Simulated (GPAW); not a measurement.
# HfSeS (P3m1) in GPAW: phonons with PBE

Aim: the phonons of HfSeS with PBE.

Program: GPAW 26.7.0. These are calculated values, not measurements. Logs are shortened: lines on timing, memory, paths and dates and some standing lists are left out, and cuts for length are marked. The log counts tension as positive stress, the text compression.

### 1 Starting point

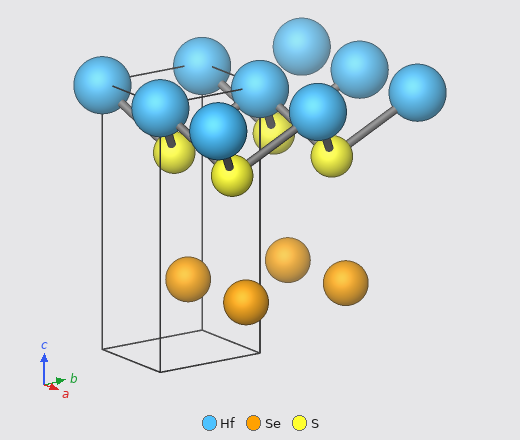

The structure, seen slightly off an axis (hafnium blue, selenium orange, sulfur yellow).

The cell comes from a database or a generator and needn't be the stable form of this composition.

### 2 Phonons, PBE

Contents of run.py:

```python
import json
import numpy as np
from ase import Atoms
from ase.constraints import FixSymmetry
from ase.io import read, write
from ase.optimize import BFGS
from phonopy import Phonopy
from phonopy.structure.atoms import PhonopyAtoms
from gpaw import GPAW, PW

atoms = read('POSCAR')

calc = GPAW(mode=PW(510),
            xc='PBE',
            kpts={'size': (6, 6, 3), 'gamma': True},
            occupations={'name': 'fermi-dirac', 'width': 0.05},
            nbands=24,
            convergence={'density': 1e-06, 'eigenstates': 1e-09},
            maxiter=150,
            txt='gpaw.txt')
atoms.calc = calc
atoms.set_constraint(FixSymmetry(atoms))
BFGS(atoms, trajectory='relax.traj', logfile='-').run(fmax=0.005, steps=40)
atoms.set_constraint()
energy = atoms.get_potential_energy()
forces = atoms.get_forces()
stress = atoms.get_stress()
calc.write('gs.gpw')
write('result.traj', atoms)
print('Cell:', atoms.cell.cellpar().round(4))
print(atoms.get_scaled_positions().round(5))

def force_constants(scale):
    unit = PhonopyAtoms(symbols=atoms.get_chemical_symbols(), cell=atoms.cell[:] * scale**(1 / 3),
                        scaled_positions=atoms.get_scaled_positions())
    ph = Phonopy(unit, supercell_matrix=np.diag([1, 1, 1]), primitive_matrix=np.eye(3), symprec=1e-4)
    ph.generate_displacements(distance=0.01)
    forces = []
    for i, sc in enumerate(ph.supercells_with_displacements):
        a = Atoms(sc.symbols, cell=sc.cell, scaled_positions=sc.scaled_positions, pbc=True)
        c = GPAW(mode=PW(510),
                 xc='PBE',
                 kpts={'size': (6, 6, 3), 'gamma': True},
                 occupations={'name': 'fermi-dirac', 'width': 0.05},
                 nbands=24,
                 convergence={'density': 1e-06, 'eigenstates': 1e-09},
                 maxiter=150,
                 txt=f'disp-{scale:.3f}-{i:02d}.txt')
        a.calc = c
        f = a.get_forces()
        forces.append(f - f.mean(axis=0))
        print(f'displacement {i}: drift', f.mean(axis=0).round(5), flush=True)
    ph.forces = forces
    ph.produce_force_constants()
    ph.symmetrize_force_constants()
    return ph

qpoints = [[0.0, 0.0, 0.0]]
results = {}
for scale in [1.0]:
    ph = force_constants(scale)
    ph.run_qpoints(qpoints)
    nu = ph.qpoints.frequencies * 33.35641  # THz to cm^-1
    results[f'{scale:.3f}'] = nu.tolist()
    for qp, f in zip(qpoints, nu):
        print(scale, np.round(qp, 4), f.round(2))
json.dump(results, open('phonons.json', 'w'))
```

Contents of POSCAR:

```
HfSeS
1.0
    3.7020407655      0.0000000000      0.0000000000
   -1.8510203828      3.2060613488      0.0000000000
    0.0000000000      0.0000000000      6.2831612907
Hf Se S
1 1 1
Direct
    0.0000000000      0.0000000000      0.9881210900
    0.3333333333      0.6666666667      0.2424842600
    0.6666666667      0.3333333333      0.7693946500
```

Potentials or basis: GPAW PAW data sets (gpaw-data 1.2.1), pw.

Command:

```console
> OMP_NUM_THREADS=1 python run.py
```

gpaw.txt:

```text
__  _  _
 | _ |_)|_||  |
 |__||  | ||/\| - 26.7.0

Input parameters:
  mode=PW(ecut=510.0),
  convergence={'density': 1e-06, 'eigenstates': 1e-09},
  kpts=MonkhorstPack(size=(6, 6, 3), gamma=True),
  maxiter=150,
  nbands=24,
  occupations=Occupations(name='fermi-dirac', width=0.05),
  xc=XC(name='PBE')

Diagonalizing LCAO Hamiltonian
Converting LCAO to pw mode

       Hf
            S

        Se

Atoms  # Å, Bohr magnetons
|   | symbol |        x |        y |        z |    initial magnetic moments |
|---|--------|----------|----------|----------|-----------------------------|
| 0 |     Hf | 0.000000 | 0.000000 | 6.208524 | ( 0.0000,  0.0000,  0.0000) |
| 1 |     Se | 0.000000 | 2.137374 | 1.523568 | ( 0.0000,  0.0000,  0.0000) |
| 2 |      S | 1.851020 | 1.068687 | 4.834231 | ( 0.0000,  0.0000,  0.0000) |

Unit cell  # Å
| periodic |         x |        y |        z |  lengths |     angles |
|----------|-----------|----------|----------|----------|------------|
|      yes |  3.702041 | 0.000000 | 0.000000 | 3.702041 |  90.000000 |
|      yes | -1.851020 | 3.206061 | 0.000000 | 3.702041 |  90.000000 |
|      yes |  0.000000 | 0.000000 | 6.283161 | 6.283161 | 120.000000 |

Number of symmetries: 6
Symmetry operations  # r_c * U_cc + t_c -> r_c
|   | kind |            matrix            |
|---|------|------------------------------|
| 0 |  σ   |  1, 1, 0,  0,-1, 0,  0, 0, 1 |
| 1 |  E   |  1, 0, 0,  0, 1, 0,  0, 0, 1 |
| 2 |  C3  |  0, 1, 0, -1,-1, 0,  0, 0, 1 |
| 3 |  σ   |  0,-1, 0, -1, 0, 0,  0, 0, 1 |
| 4 |  σ   | -1, 0, 0,  1, 1, 0,  0, 0, 1 |
| 5 |  C3  | -1,-1, 0,  1, 0, 0,  0, 0, 1 |

BZ-sampling:
  Number of BZ points: 108
  Number of IBZ points: 17

  Monkhorst-Pack size: [6, 6, 3]
  Monkhorst-Pack shift: [0.08333333333333333, 0.08333333333333333, 0.0]

K-points  # in reciprocal-cell coordinates
|     |                                coordinates |     weight |
|-----|--------------------------------------------|------------|
|   0 | (  0.00000000,   0.00000000,   0.00000000) | 0.00925926 |
|   1 | (  0.00000000,   0.00000000,   0.33333333) | 0.01851852 |
|   2 | (  0.16666667,   0.00000000,  -0.33333333) | 0.05555556 |
|   3 | (  0.16666667,   0.00000000,   0.00000000) | 0.05555556 |
|   4 | (  0.16666667,   0.00000000,   0.33333333) | 0.05555556 |
|   5 | (  0.33333333,  -0.16666667,   0.00000000) | 0.05555556 |
|   6 | (  0.33333333,  -0.16666667,   0.33333333) | 0.11111111 |
|   7 | (  0.33333333,   0.00000000,  -0.33333333) | 0.05555556 |
|   8 | (  0.33333333,   0.00000000,   0.00000000) | 0.05555556 |
|   9 | (  0.33333333,   0.00000000,   0.33333333) | 0.05555556 |
| ... |                                            |            |
|  16 | (  0.50000000,   0.50000000,   0.33333333) | 0.05555556 |

Plane wave coefficients: 1971
Cutoff: 510.0 eV

Spin-components: 1 (collinear spins)
Bands:           24
Projectors:      16
Spin-degeneracy: 2
Datatype:        complex128

Parallelization:
  kpt:    1
  domain: 1
  band:   1

Density:
  Valence electrons: 24.0
  Components: 1
  Grid points: [20 20 35]
  Charge: 0.0  # |e|

Potential:
  Grid points: [20 20 35]

species:
  Hf:
    name:    Hafnium
    Z:       72.0
    valence: 12
    core:    60
    charge:  0.0  # [|e|]
    compensation charges:
      type: gauss
      rc: 0.41  # [Å]
      lmax: 2
    cutoffs:
      filter: 2.36  # [Å]
      core: 4.02  # [Å]
    projectors
    | kind |    occ | energy [eV] | rcut [Å] |
    |------|--------|-------------|----------|
    |   5s |  2.000 |     -66.831 |    1.397 |
    |   6s |  2.000 |      -5.097 |    1.397 |
    |   5p |  6.000 |     -35.599 |    1.307 |
    |   6p |  0.000 |      -1.401 |    1.307 |
    |   5d |  2.000 |      -2.699 |    1.334 |
    |    d |        |      24.513 |    1.334 |

    Using partial waves for Hf as LCAO basis

  Se:
    name:    Selenium
    Z:       34.0
    valence: 6
    core:    28
    charge:  0.0  # [|e|]
    compensation charges:
      type: gauss
      rc: 0.27  # [Å]
      lmax: 2
    cutoffs:
      filter: 1.77  # [Å]
      core: 2.67  # [Å]
    projectors
    | kind |    occ | energy [eV] | rcut [Å] |
    |------|--------|-------------|----------|
    |   4s |  2.000 |     -17.277 |    0.847 |
    |   4p |  4.000 |      -6.512 |    1.005 |
    |    s |        |       9.935 |    0.847 |
    |    p |        |      20.699 |    1.005 |
    |    d |        |       0.000 |    0.847 |

    Using partial waves for Se as LCAO basis

  S:
    name:    Sulfur
    Z:       16.0
    valence: 6
    core:    10
    charge:  0.0  # [|e|]
    compensation charges:
      type: gauss
      rc: 0.24  # [Å]
      lmax: 2
    cutoffs:
      filter: 1.77  # [Å]
      core: 1.66  # [Å]
    projectors
    | kind |    occ | energy [eV] | rcut [Å] |
    |------|--------|-------------|----------|
    |   3s |  2.000 |     -17.254 |    0.974 |
    |   3p |  4.000 |      -7.008 |    0.979 |
    |    s |        |       9.957 |    0.974 |
    |    p |        |      20.203 |    0.979 |
    |    d |        |       0.000 |    0.900 |

    Using partial waves for S as LCAO basis

Reference energy: -486847.267303  # eV

eigensolver:
  PPCG
  Converge bands: occupied
  niter=2

density mixing:
  MSR1-Mixer
  Pratt-step length: 0.05
  Maximum mixing coefficient: 0.75
  Old densities: 10
  SVD Regularization: 0.005
  Good broyden scale: 1.0
  Trust region scale: 1.0
  Backstep threshold: 4.0
  History deletion threshold: 6.0
  Fourier metric: weight=20.0, sigma=0.015

occupation numbers:
  Fermi-Dirac:
    width: 0.0500  # eV

poisson solver:
  ecut: 4080.0  # eV

xc functional:
  name: PBE with 2 nearest neighbor stencil

convergence criteria:
- Maximum integral of absolute [dens]ity change: 1e-06 electrons / valence electron
- Maximum integral of absolute [eigenst]ate change: 1e-09 eV^2 / valence electron
- Maximum [total energy] change in last 3 cyles: 0.0005 eV / valence electron
maximum number of iterations: 150

SCF iterations
|iter     | |      energy | eigst |  dens |
|---------|-|-------------|-------|-------|
|iter:   1| |  -20.120541 | -0.16 |       |
|iter:   2| |  -19.960304 | -2.05 | -1.04 |
|iter:   3| |  -19.452580 | -1.49 | -1.09 |
|iter:   4| |  -19.455408 | -2.69 | -1.60 |
|iter:   5| |  -19.455178c| -3.42 | -1.88 |
|iter:   6| |  -19.453443c| -3.76 | -2.11 |
|iter:   7| |  -19.453441c| -5.20 | -3.16 |
|iter:   8| |  -19.453434c| -6.30 | -3.44 |
|iter:   9| |  -19.453435c| -7.25 | -3.89 |
|iter:  10| |  -19.453435c| -8.46 | -4.61 |
|iter:  11| |  -19.453435c| -9.81c| -5.36 |
|iter:  12| |  -19.453435c|-10.27c| -6.04c|

Converged in 12 steps
Energy contributions relative to reference atoms: (reference = -486847.267303)

Energy contributions:
  Kinetic:          24.426828
  Coulomb:         -26.212617
  Zero:             -0.370807
  External:          0.000000
  Xc:              -17.296828
  Entropy:          -0.000021
  Spinorbit:         0.000000
  ----------------------------
  Free energy:     -19.453445
  Extrapolated:    -19.453435

dipole moment: (-7.230882, -11.357652, 21.053420)  # |e|*Ang

Fermi level: 5.571
Eigenvalues  # (at kpt = [0.000, 0.000, 0.000])
| band index |      eig [eV] | occ [0-2] |
|------------|---------------|-----------|
|          0 |       -57.116 |     2.000 |
|        ... |               |           |
|          4 |        -8.145 |     2.000 |
|          5 |        -6.688 |     2.000 |
|          6 |         0.379 |     2.000 |
|          7 |         2.243 |     2.000 |
|          8 |         2.243 |     2.000 |
|          9 |         4.850 |     2.000 |
[... 8 lines left out ...]
|         18 |        10.683 |     0.000 |
|         19 |        14.394 |     0.000 |
|        ... |               |           |
|         23 |        18.461 |     0.000 |
[... 167 lines left out ...]
Fermi level: 5.581
Eigenvalues  # (at kpt = [0.000, 0.000, 0.000])
| band index |      eig [eV] | occ [0-2] |
|------------|---------------|-----------|
|          0 |       -57.145 |     2.000 |
|        ... |               |           |
|          4 |        -8.089 |     2.000 |
|          5 |        -6.673 |     2.000 |
|          6 |         0.376 |     2.000 |
|          7 |         2.329 |     2.000 |
|          8 |         2.329 |     2.000 |
|          9 |         4.867 |     2.000 |
[... 8 lines left out ...]
|         18 |        10.686 |     0.000 |
|         19 |        14.409 |     0.000 |
|        ... |               |           |
|         23 |        18.326 |     0.000 |

Gap: 0.755 eV
Transition (v -> c):
  (s=0, k=0, n=11, [0.00, 0.00, 0.00]) -> (s=0, k=16, n=12, [0.50, 0.50, 0.33])
Direct/indirect transitions are different
Direct gap: 1.591 eV
Transition at: (s=0, k=0, n=11, [0.00, 0.00, 0.00])

Forces  # eV/Ang
|        x |       y |        z |
|----------|---------|----------|
| -0.00000 | 0.00000 |  0.05162 |  # Hf   0
|  0.00000 | 0.00000 | -0.01368 |  # Se   1
| -0.00000 | 0.00000 | -0.03796 |  # S    2

       Hf
            S

        Se

Atoms  # Å, Bohr magnetons
|   | symbol |        x |        y |        z |    initial magnetic moments |
|---|--------|----------|----------|----------|-----------------------------|
| 0 |     Hf | 0.000000 | 0.000000 | 6.204806 | ( 0.0000,  0.0000,  0.0000) |
| 1 |     Se | 0.000000 | 2.137374 | 1.548519 | ( 0.0000,  0.0000,  0.0000) |
| 2 |      S | 1.851020 | 1.068687 | 4.812998 | ( 0.0000,  0.0000,  0.0000) |

Unit cell  # Å
| periodic |         x |        y |        z |  lengths |     angles |
|----------|-----------|----------|----------|----------|------------|
|      yes |  3.702041 | 0.000000 | 0.000000 | 3.702041 |  90.000000 |
|      yes | -1.851020 | 3.206061 | 0.000000 | 3.702041 |  90.000000 |
|      yes |  0.000000 | 0.000000 | 6.283161 | 6.283161 | 120.000000 |

convergence criteria:
- Maximum integral of absolute [dens]ity change: 1e-06 electrons / valence electron
- Maximum integral of absolute [eigenst]ate change: 1e-09 eV^2 / valence electron
- Maximum [total energy] change in last 3 cyles: 0.0005 eV / valence electron
maximum number of iterations: 150

SCF iterations
|iter     | |      energy | eigst |  dens |
|---------|-|-------------|-------|-------|
|iter:   1| |  -19.459941c| -4.97 |       |
|iter:   2| |  -19.459934c| -6.99 | -3.52 |
|iter:   3| |  -19.459920c| -6.58 | -3.61 |
|iter:   4| |  -19.459919c| -7.07 | -4.06 |
|iter:   5| |  -19.459919c| -7.66 | -4.47 |
|iter:   6| |  -19.459919c| -8.87 | -4.70 |
|iter:   7| |  -19.459919c| -9.18c| -4.98 |
|iter:   8| |  -19.459919c| -9.89c| -5.62 |
|iter:   9| |  -19.459919c|-10.28c| -6.01c|

Converged in 9 steps
Energy contributions relative to reference atoms: (reference = -486847.267303)

Energy contributions:
  Kinetic:          21.807630
  Coulomb:         -24.004661
  Zero:             -0.370573
  External:          0.000000
  Xc:              -16.892294
  Entropy:          -0.000040
  Spinorbit:         0.000000
  ----------------------------
  Free energy:     -19.459939
  Extrapolated:    -19.459919
[... 98 lines left out ...]
Fermi level: 5.576
Eigenvalues  # (at kpt = [0.000, 0.000, 0.000])
| band index |      eig [eV] | occ [0-2] |
|------------|---------------|-----------|
|          0 |       -57.148 |     2.000 |
|        ... |               |           |
|          4 |        -8.085 |     2.000 |
|          5 |        -6.672 |     2.000 |
|          6 |         0.377 |     2.000 |
|          7 |         2.342 |     2.000 |
|          8 |         2.342 |     2.000 |
|          9 |         4.870 |     2.000 |
[... 8 lines left out ...]
|         18 |        10.682 |     0.000 |
|         19 |        14.409 |     0.000 |
|        ... |               |           |
|         23 |        18.319 |     0.000 |

Gap: 0.757 eV
Transition (v -> c):
  (s=0, k=0, n=11, [0.00, 0.00, 0.00]) -> (s=0, k=16, n=12, [0.50, 0.50, 0.33])
Direct/indirect transitions are different
Direct gap: 1.598 eV
Transition at: (s=0, k=0, n=11, [0.00, 0.00, 0.00])

Forces  # eV/Ang
|        x |       y |        z |
|----------|---------|----------|
| -0.00000 | 0.00000 |  0.00137 |  # Hf   0
|  0.00000 | 0.00000 | -0.00177 |  # Se   1
| -0.00000 | 0.00000 |  0.00040 |  # S    2

Stress tensor  # eV/Ang^3
|         x |         y |         z |
|-----------|-----------|-----------|
| -0.004577 |  0.000000 |  0.000000 |
|  0.000000 | -0.004577 | -0.000000 |
|  0.000000 | -0.000000 | -0.004826 |

# Writing to gs.gpw (mode='')
```

Run time: 6.3 min. Hardware: 1 thread of Arm Neoverse V1, shared host; peak memory 0.4 GiB.

What came out:

```yaml
Free_energy: -19.4600 eV
Pressure_after_relaxing: 0.7 GPa
Band_gap_on_the_k_mesh: 0.76 eV, indirect (least direct gap 1.60 eV)
Highest_phonon_frequency_at_Γ_LO-TO_splitting_left_out: 296 cm⁻¹
```

Final structure:
```
Hf Se S
1.0
     3.70204    0.00000    0.00000
    -1.85102    3.20606    0.00000
     0.00000    0.00000    6.28316
Hf Se S
1 1 1
Cartesian
  0.0000 0.0000 6.2064
  0.0000 2.1374 1.5484
  1.8510 1.0687 4.8116
```

Levels at points of the mesh, in eV from the valence-band top:
```
           k point  band 9  band 10  band 11  band 12  band 13  band 14  band 15  band 16
(0.00, 0.00, 0.00)   -2.88    -0.35     0.00     0.00     1.60     1.60     2.09     4.60
(0.50, 0.50, 0.00)   -2.71    -2.69    -2.02    -1.25     0.85     3.47     3.53     5.42
```

Phonon frequencies in cm⁻¹ (negative: imaginary):
```csv
q point,frequencies
"(0.000, 0.000, 0.000)",0 0 0 99 99 216 218 218 296
```

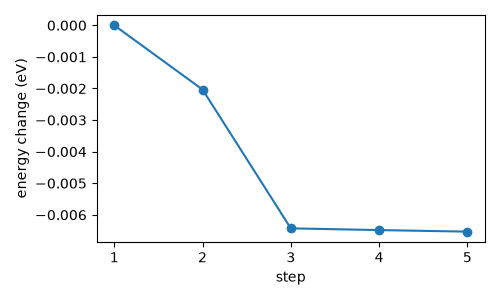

Energy along the run.

Caveat: the cutoff is short for stress and forces, so pressures can be off by a GPa or more; the LO-TO splitting is left out; spin-orbit coupling is left out, which moves the levels of the heavy elements; an odd mesh through Γ misses points on the zone boundary, where band edges often lie; this functional lacks dispersion, which binds the layers, so pressure and spacing across them come out too large.
